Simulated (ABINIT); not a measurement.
Geometry relaxation, with input and output: MnIr (part 2 of 4)

MnIr (P4/mmm, 2 atoms in the cell); Kohn-Sham DFT of a periodic cell, LDA, JTH PAW LDA v2.0, spin-polarised (ABINIT 10.8.3); cutoff 707.5 eV, 8×8×5 k-mesh, fermi-dirac of 0.05 eV, collinear spins. The structure derives from an entry of the Crystallography Open Database.

Geometry of the input (Å; fractional positions):
```
2.7259  0.0000  0.0000
0.0000  2.7259  0.0000
0.0000  0.0000  3.6430
Ir 0.0000  0.0000  0.0000
Mn 0.5000  0.5000  0.5000
```

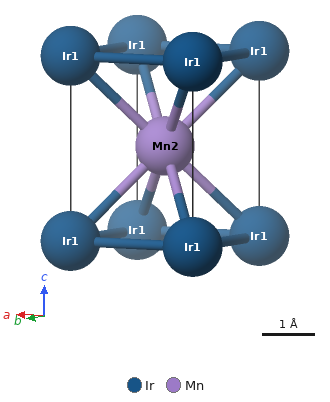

*The starting structure (ball-and-stick view of the cell of the calculation, seen at an oblique angle; atoms are numbered from 1 in the order of the input). An atom can appear more than once, as a periodic image.*

## Output, continued
```
--------------------------------------------------------------------------------

---SELF-CONSISTENT-FIELD CONVERGENCE--------------------------------------------

--- !BeginCycle
iteration_state: {dtset: 1, itime: 2, icycle: 1, }
solver: {iscf: 17, nstep: 80, nline: 4, wfoptalg: 10, }
tolerances: {tolvrs: 1.00E-10, }
...

     iter   Etot(hartree)      deltaE(h)  residm     nres2   difmagsph maxmagsph
 ETOT  1  -182.64924926957    -1.826E+02 6.392E+02 6.015E+02 4.352E-01 4.352E-01
 ETOT  2  -187.73275400572    -5.084E+00 5.933E+01 3.639E+03 4.283E-01 3.455E-02
 ETOT  3  -183.28295976802     4.450E+00 4.885E+00 7.796E+02 1.231E-01 1.300E-01
 ETOT  4  -182.33668870734     9.463E-01 2.567E+00 5.574E+01 4.387E-01 5.687E-01
 ETOT  5  -182.30128466298     3.540E-02 5.444E-02 2.444E+00 5.259E-02 6.208E-01
 ETOT  6  -182.30119006545     9.460E-05 1.752E-02 9.346E-01 1.989E-02 6.407E-01
 ETOT  7  -182.30128393593    -9.387E-05 7.363E-04 3.189E-01 1.192E-02 6.328E-01
 ETOT  8  -182.30138444176    -1.005E-04 2.623E-04 2.003E-01 8.220E-03 6.264E-01
 ETOT  9  -182.30136705221     1.739E-05 1.225E-04 4.017E-02 5.937E-03 6.204E-01
 ETOT 10  -182.30139587078    -2.882E-05 6.125E-05 2.716E-02 6.569E-03 6.139E-01
 ETOT 11  -182.30143153206    -3.566E-05 1.722E-04 2.033E-02 1.462E-02 5.992E-01
 ETOT 12  -182.30142126525     1.027E-05 2.044E-04 2.962E-03 9.221E-03 5.900E-01
 ETOT 13  -182.30142735081    -6.086E-06 2.580E-04 2.019E-03 2.630E-02 5.637E-01
 ETOT 14  -182.30143771257    -1.036E-05 3.359E-04 1.824E-03 7.931E-02 4.844E-01
 ETOT 15  -182.30143941625    -1.704E-06 4.099E-04 7.934E-04 2.231E-02 4.621E-01
 ETOT 16  -182.30143914198     2.743E-07 3.833E-04 6.151E-05 2.166E-03 4.599E-01
 ETOT 17  -182.30143922312    -8.114E-08 4.961E-04 7.300E-06 2.925E-03 4.570E-01
 ETOT 18  -182.30143925560    -3.248E-08 4.087E-04 5.388E-06 9.227E-04 4.561E-01
 ETOT 19  -182.30143925858    -2.978E-09 4.652E-04 3.299E-07 6.306E-04 4.554E-01
 ETOT 20  -182.30143926066    -2.079E-09 3.479E-04 3.687E-08 9.810E-04 4.545E-01
 ETOT 21  -182.30143926100    -3.426E-10 3.532E-04 1.713E-07 6.049E-05 4.545E-01
 ETOT 22  -182.30143926094     6.372E-11 2.469E-04 4.559E-09 4.716E-05 4.545E-01
 ETOT 23  -182.30143926094    -6.509E-12 2.313E-04 1.961E-09 1.892E-05 4.545E-01
 ETOT 24  -182.30143926094    -8.527E-14 1.551E-04 1.410E-09 7.558E-06 4.545E-01
 ETOT 25  -182.30143926094     1.421E-13 1.384E-04 1.963E-11 5.057E-06 4.545E-01

 At SCF step   25       nres2   =  1.96E-11 < tolvrs=  1.00E-10 =>converged.

 Cartesian components of stress tensor (hartree/bohr^3)
  sigma(1 1)=  4.03628357E-04  sigma(3 2)=  0.00000000E+00
  sigma(2 2)=  4.03628357E-04  sigma(3 1)=  0.00000000E+00
  sigma(3 3)=  1.49612976E-04  sigma(2 1)=  0.00000000E+00

--- !ResultsGS
iteration_state: {dtset: 1, itime: 2, icycle: 1, }
comment   : Summary of ground state results
lattice_vectors:
- [  4.9905693,   0.0000000,   0.0000000, ]
- [  0.0000000,   4.9905693,   0.0000000, ]
- [  0.0000000,   0.0000000,   6.7248374, ]
lattice_lengths: [   4.99057,    4.99057,    6.72484, ]
lattice_angles: [ 90.000,  90.000,  90.000, ] # degrees, (23, 13, 12)
lattice_volume:   1.6748733E+02
convergence: {deltae:  1.421E-13, res2:  1.963E-11, residm:  1.384E-04, diffor: null, }
etotal    :  -1.82301439E+02
entropy   :   0.00000000E+00
fermie    :   4.80322536E-01
cartesian_stress_tensor: # hartree/bohr^3
- [  4.03628357E-04,   0.00000000E+00,   0.00000000E+00, ]
- [  0.00000000E+00,   4.03628357E-04,   0.00000000E+00, ]
- [  0.00000000E+00,   0.00000000E+00,   1.49612976E-04, ]
pressure_GPa:  -9.3840E+00
xred      :
- [  0.0000E+00,   0.0000E+00,   0.0000E+00, Ir]
- [  5.0000E-01,   5.0000E-01,   5.0000E-01, Mn]
cartesian_forces: # hartree/bohr
- [ -0.00000000E+00,  -0.00000000E+00,  -0.00000000E+00, ]
- [ -0.00000000E+00,  -0.00000000E+00,  -0.00000000E+00, ]
force_length_stats: {min:   0.00000000E+00, max:   0.00000000E+00, mean:   0.00000000E+00, }
...

 Integrated electronic and magnetization densities in atomic spheres:
 ------------------------------------------------------------------------------------------------------------
 Radius=ratsph(iatom), smearing ratsm=  0.0000. Diff(up-dn)=approximate z local magnetic moment.
    Atom    Radius    up_density   dn_density  Total(up+dn)  Diff(up-dn)
    1 Ir   2.51066     6.842276     6.904933     13.747209    -0.062657
    2 Mn   2.11192     6.900482     6.445969     13.346451     0.454513
 ------------------------------------------------------------------------------------------------------------
  Sum:                13.742758    13.350902     27.093660     0.391856
 Total magnetization (from the atomic spheres):                0.391856
 Total magnetization (exact up - dn):                          0.406216

---OUTPUT-----------------------------------------------------------------------

 Cartesian coordinates (xcart) [bohr]
  0.00000000000000E+00  0.00000000000000E+00  0.00000000000000E+00
  2.49528464709548E+00  2.49528464709548E+00  3.36241871881744E+00
 Reduced coordinates (xred)
  0.00000000000000E+00  0.00000000000000E+00  0.00000000000000E+00
  5.00000000000000E-01  5.00000000000000E-01  5.00000000000000E-01
 Cartesian forces (fcart) [Ha/bohr]; max,rms= 0.00000E+00 0.00000E+00 (free atoms)
 -0.00000000000000E+00 -0.00000000000000E+00 -0.00000000000000E+00
 -0.00000000000000E+00 -0.00000000000000E+00 -0.00000000000000E+00
 Gradient of E wrt nuclear positions in reduced coordinates (gred)
  0.00000000000000E+00  0.00000000000000E+00  0.00000000000000E+00
  0.00000000000000E+00  0.00000000000000E+00  0.00000000000000E+00
 Scale of Primitive Cell (acell) [bohr]
  4.99056929419097E+00  4.99056929419097E+00  6.72483743763488E+00
 Real space primitive translations (rprimd) [bohr]
  4.99056929419097E+00  0.00000000000000E+00  0.00000000000000E+00
  0.00000000000000E+00  4.99056929419097E+00  0.00000000000000E+00
  0.00000000000000E+00  0.00000000000000E+00  6.72483743763488E+00
 Unitary Cell Volume (ucvol) [Bohr^3]=  1.67487334401011E+02
 Angles (23,13,12)= [degrees]
  9.00000000000000E+01  9.00000000000000E+01  9.00000000000000E+01
 Lengths [Bohr]
  4.99056929419097E+00  4.99056929419097E+00  6.72483743763488E+00
 Stress tensor in cartesian coordinates (strten) [Ha/bohr^3]
  4.03628356979699E-04  0.00000000000000E+00  0.00000000000000E+00
  0.00000000000000E+00  4.03628356979768E-04  0.00000000000000E+00
  0.00000000000000E+00  0.00000000000000E+00  1.49612975881327E-04
 Total energy (etotal) [Ha]= -1.82301439260944E+02

 Difference of energy with previous step (new-old):
           Absolute (Ha)=-1.01571E-02
           Relative     =-5.57173E-05

--- Iteration: ( 3/50) Internal Cycle: (1/1)
--------------------------------------------------------------------------------

---SELF-CONSISTENT-FIELD CONVERGENCE--------------------------------------------

--- !BeginCycle
iteration_state: {dtset: 1, itime: 3, icycle: 1, }
solver: {iscf: 17, nstep: 80, nline: 4, wfoptalg: 10, }
tolerances: {tolvrs: 1.00E-10, }
...

     iter   Etot(hartree)      deltaE(h)  residm     nres2   difmagsph maxmagsph
 ETOT  1  -182.37541665145    -1.824E+02 5.055E+02 1.467E+02 2.967E-01 2.967E-01
 ETOT  2  -183.99034093736    -1.615E+00 1.698E+01 2.755E+03 2.788E-01 1.788E-02
 ETOT  3  -182.68610305477     1.304E+00 1.879E+00 3.791E+02 9.045E-02 1.083E-01
 ETOT  4  -182.29565654223     3.904E-01 1.209E+00 4.605E+00 1.937E-01 3.020E-01
 ETOT  5  -182.30345015212    -7.794E-03 7.808E-02 1.493E+00 9.470E-03 3.060E-01
 ETOT  6  -182.30230082158     1.149E-03 4.024E-02 1.151E+00 8.390E-03 3.144E-01
 ETOT  7  -182.30205385425     2.470E-04 5.748E-03 3.718E-01 3.235E-03 3.174E-01
 ETOT  8  -182.30212950333    -7.565E-05 1.866E-03 3.092E-01 3.544E-03 3.138E-01
 ETOT  9  -182.30212904993     4.534E-07 1.975E-03 2.108E-01 1.240E-03 3.151E-01
 ETOT 10  -182.30214740629    -1.836E-05 1.797E-03 1.293E-01 2.266E-04 3.153E-01
 ETOT 11  -182.30223688768    -8.948E-05 1.514E-03 6.482E-04 1.011E-03 3.145E-01
 ETOT 12  -182.30223812972    -1.242E-06 1.026E-03 9.470E-04 1.948E-04 3.147E-01
 ETOT 13  -182.30223761679     5.129E-07 5.969E-04 2.272E-05 1.066E-04 3.147E-01
 ETOT 14  -182.30223760536     1.144E-08 3.942E-04 1.456E-06 1.849E-05 3.147E-01
 ETOT 15  -182.30223760695    -1.597E-09 1.896E-04 8.514E-07 7.654E-05 3.148E-01
 ETOT 16  -182.30223760672     2.389E-10 3.604E-03 8.699E-08 7.422E-05 3.148E-01
 ETOT 17  -182.30223760705    -3.388E-10 5.302E-05 5.479E-08 1.004E-04 3.149E-01
 ETOT 18  -182.30223760730    -2.408E-10 1.153E-04 6.466E-08 1.254E-04 3.151E-01
 ETOT 19  -182.30223760736    -6.546E-11 4.611E-04 5.076E-08 1.454E-04 3.152E-01
 ETOT 20  -182.30223760734     1.853E-11 6.154E-04 7.265E-10 1.050E-06 3.152E-01
 ETOT 21  -182.30223760735    -4.519E-12 1.762E-03 2.260E-10 8.738E-07 3.152E-01
 ETOT 22  -182.30223760735     2.558E-13 1.254E-03 1.287E-10 7.273E-06 3.152E-01
 ETOT 23  -182.30223760735    -5.684E-13 1.778E-03 2.280E-11 8.200E-07 3.152E-01

 At SCF step   23       nres2   =  2.28E-11 < tolvrs=  1.00E-10 =>converged.

 Cartesian components of stress tensor (hartree/bohr^3)
  sigma(1 1)= -1.33944848E-04  sigma(3 2)=  0.00000000E+00
  sigma(2 2)= -1.33944848E-04  sigma(3 1)=  0.00000000E+00
  sigma(3 3)= -2.43207164E-04  sigma(2 1)=  0.00000000E+00

--- !ResultsGS
iteration_state: {dtset: 1, itime: 3, icycle: 1, }
comment   : Summary of ground state results
lattice_vectors:
- [  4.9049184,   0.0000000,   0.0000000, ]
- [  0.0000000,   4.9049184,   0.0000000, ]
- [  0.0000000,   0.0000000,   6.6814838, ]
lattice_lengths: [   4.90492,    4.90492,    6.68148, ]
lattice_angles: [ 90.000,  90.000,  90.000, ] # degrees, (23, 13, 12)
lattice_volume:   1.6074463E+02
convergence: {deltae: -5.684E-13, res2:  2.280E-11, residm:  1.778E-03, diffor: null, }
etotal    :  -1.82302238E+02
entropy   :   0.00000000E+00
fermie    :   5.07766385E-01
cartesian_stress_tensor: # hartree/bohr^3
- [ -1.33944848E-04,   0.00000000E+00,   0.00000000E+00, ]
- [  0.00000000E+00,  -1.33944848E-04,   0.00000000E+00, ]
- [  0.00000000E+00,   0.00000000E+00,  -2.43207164E-04, ]
pressure_GPa:   5.0123E+00
xred      :
- [  0.0000E+00,   0.0000E+00,   0.0000E+00, Ir]
- [  5.0000E-01,   5.0000E-01,   5.0000E-01, Mn]
cartesian_forces: # hartree/bohr
- [ -0.00000000E+00,  -0.00000000E+00,  -0.00000000E+00, ]
- [ -0.00000000E+00,  -0.00000000E+00,  -0.00000000E+00, ]
force_length_stats: {min:   0.00000000E+00, max:   0.00000000E+00, mean:   0.00000000E+00, }
...

 Integrated electronic and magnetization densities in atomic spheres:
 ------------------------------------------------------------------------------------------------------------
 Radius=ratsph(iatom), smearing ratsm=  0.0000. Diff(up-dn)=approximate z local magnetic moment.
    Atom    Radius    up_density   dn_density  Total(up+dn)  Diff(up-dn)
    1 Ir   2.51066     6.906893     6.951486     13.858380    -0.044593
    2 Mn   2.11192     6.862443     6.547231     13.409674     0.315211
 ------------------------------------------------------------------------------------------------------------
  Sum:                13.769336    13.498718     27.268054     0.270618
 Total magnetization (from the atomic spheres):                0.270618
 Total magnetization (exact up - dn):                          0.281283

---OUTPUT-----------------------------------------------------------------------

 Cartesian coordinates (xcart) [bohr]
  0.00000000000000E+00  0.00000000000000E+00  0.00000000000000E+00
  2.45245917634188E+00  2.45245917634188E+00  3.34074190649017E+00
 Reduced coordinates (xred)
  0.00000000000000E+00  0.00000000000000E+00  0.00000000000000E+00
  5.00000000000000E-01  5.00000000000000E-01  5.00000000000000E-01
 Cartesian forces (fcart) [Ha/bohr]; max,rms= 0.00000E+00 0.00000E+00 (free atoms)
 -0.00000000000000E+00 -0.00000000000000E+00 -0.00000000000000E+00
 -0.00000000000000E+00 -0.00000000000000E+00 -0.00000000000000E+00
 Gradient of E wrt nuclear positions in reduced coordinates (gred)
  0.00000000000000E+00  0.00000000000000E+00  0.00000000000000E+00
  0.00000000000000E+00  0.00000000000000E+00  0.00000000000000E+00
 Scale of Primitive Cell (acell) [bohr]
  4.90491835268377E+00  4.90491835268377E+00  6.68148381298033E+00
 Real space primitive translations (rprimd) [bohr]
  4.90491835268377E+00  0.00000000000000E+00  0.00000000000000E+00
  0.00000000000000E+00  4.90491835268377E+00  0.00000000000000E+00
  0.00000000000000E+00  0.00000000000000E+00  6.68148381298033E+00
 Unitary Cell Volume (ucvol) [Bohr^3]=  1.60744634535704E+02
 Angles (23,13,12)= [degrees]
  9.00000000000000E+01  9.00000000000000E+01  9.00000000000000E+01
 Lengths [Bohr]
  4.90491835268377E+00  4.90491835268377E+00  6.68148381298033E+00
 Stress tensor in cartesian coordinates (strten) [Ha/bohr^3]
 -1.33944848053860E-04  0.00000000000000E+00  0.00000000000000E+00
  0.00000000000000E+00 -1.33944848053749E-04  0.00000000000000E+00
  0.00000000000000E+00  0.00000000000000E+00 -2.43207164300430E-04
 Total energy (etotal) [Ha]= -1.82302237607347E+02

 Difference of energy with previous step (new-old):
           Absolute (Ha)=-7.98346E-04
           Relative     =-4.37926E-06

--- Iteration: ( 4/50) Internal Cycle: (1/1)
--------------------------------------------------------------------------------

---SELF-CONSISTENT-FIELD CONVERGENCE--------------------------------------------

--- !BeginCycle
iteration_state: {dtset: 1, itime: 4, icycle: 1, }
solver: {iscf: 17, nstep: 80, nline: 4, wfoptalg: 10, }
tolerances: {tolvrs: 1.00E-10, }
...

     iter   Etot(hartree)      deltaE(h)  residm     nres2   difmagsph maxmagsph
 ETOT  1  -182.30857472113    -1.823E+02 3.445E-03 9.312E+00 3.332E-01 3.332E-01
 ETOT  2  -182.44993402362    -1.414E-01 3.096E-03 2.680E+02 9.710E-02 2.361E-01
 ETOT  3  -182.29851818071     1.514E-01 3.317E-02 8.441E-01 1.017E-01 3.378E-01
 ETOT  4  -182.30248317458    -3.965E-03 1.384E-03 1.238E-01 6.168E-03 3.327E-01
 ETOT  5  -182.30245481435     2.836E-05 5.393E-05 3.569E-02 1.549E-03 3.311E-01
 ETOT  6  -182.30245302282     1.792E-06 2.532E-05 2.539E-02 1.357E-03 3.325E-01
 ETOT  7  -182.30243154247     2.148E-05 9.548E-06 5.551E-04 1.850E-03 3.332E-01
 ETOT  8  -182.30243258330    -1.041E-06 2.709E-06 4.542E-04 1.530E-03 3.347E-01
 ETOT  9  -182.30243277072    -1.874E-07 2.349E-06 1.527E-04 3.339E-03 3.380E-01
 ETOT 10  -182.30243281676    -4.604E-08 1.202E-06 9.044E-05 1.318E-03 3.394E-01
 ETOT 11  -182.30243298450    -1.677E-07 9.295E-07 1.964E-05 6.674E-03 3.460E-01
 ETOT 12  -182.30243297658     7.917E-09 2.631E-07 3.128E-05 6.386E-04 3.467E-01
 ETOT 13  -182.30243296048     1.610E-08 2.752E-07 2.124E-06 1.107E-03 3.478E-01
 ETOT 14  -182.30243296157    -1.088E-09 9.038E-08 1.520E-06 2.097E-04 3.480E-01
 ETOT 15  -182.30243296048     1.090E-09 9.899E-08 8.708E-08 6.800E-07 3.480E-01
 ETOT 16  -182.30243296066    -1.870E-10 2.645E-08 6.382E-08 4.780E-05 3.479E-01
 ETOT 17  -182.30243296065     1.330E-11 3.269E-08 3.482E-09 4.546E-06 3.479E-01
 ETOT 18  -182.30243296066    -4.803E-12 8.420E-09 1.259E-10 8.309E-06 3.479E-01
 ETOT 19  -182.30243296066    -2.416E-12 1.072E-08 2.884E-11 4.905E-06 3.479E-01

 At SCF step   19       nres2   =  2.88E-11 < tolvrs=  1.00E-10 =>converged.
```

Cost: the LDA cell relaxation behind this (2 atoms in its input) took 6.4 min of wall time on one thread of AMD EPYC 9R45 (Zen 5). Launch command: `abinit run.abi > log 2>&1`. The host was shared with other jobs.
